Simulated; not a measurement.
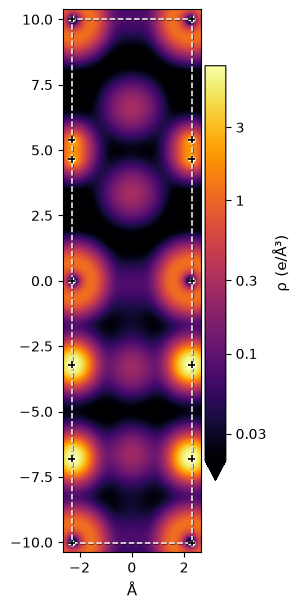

The valence electron density on a plane through atoms (crosses mark nuclei in the plane).

The calculation used an electronic-structure code, DFT, r2SCAN+rVV10, plane waves, PAW.

Candidates:
A. SnI₂, a = 7.53 Å, b = 7.53 Å, c = 4.57 Å, α = 90.00°, β = 90.00°, γ = 90.00°. Space group P4₂/mnm; a cell that goes back to a database of computed crystals (as listed there, or changed since), not necessarily the ambient phase; started from the database structure prototype, which need not be the ambient phase.
B. CsHO, a = 4.59 Å, b = 4.59 Å, c = 20.06 Å, α = 90.00°, β = 90.00°, γ = 120.00°. Space group R-3m; a cell that goes back to a database of computed crystals (as listed there, or changed since), not necessarily the ambient phase; started from the YOF-166 prototype, which need not be the ambient phase.

Which system is this?

Answer. Candidate B: CsHO on the (100) plane of the conventional cell, which holds Cs, H and O. H–H (0.74 Å): ρ at the midpoint is about 1.8 e/Å³.

Of two timed runs behind this (r2SCAN+rVV10 relaxation; inputs of 6 atoms), the shorter took 35 s of wall time and the longer 97 s, on 2 threads of AMD EPYC 9R45 (Zen 5). The hosts were shared, so the times are rough. The program was a development build.
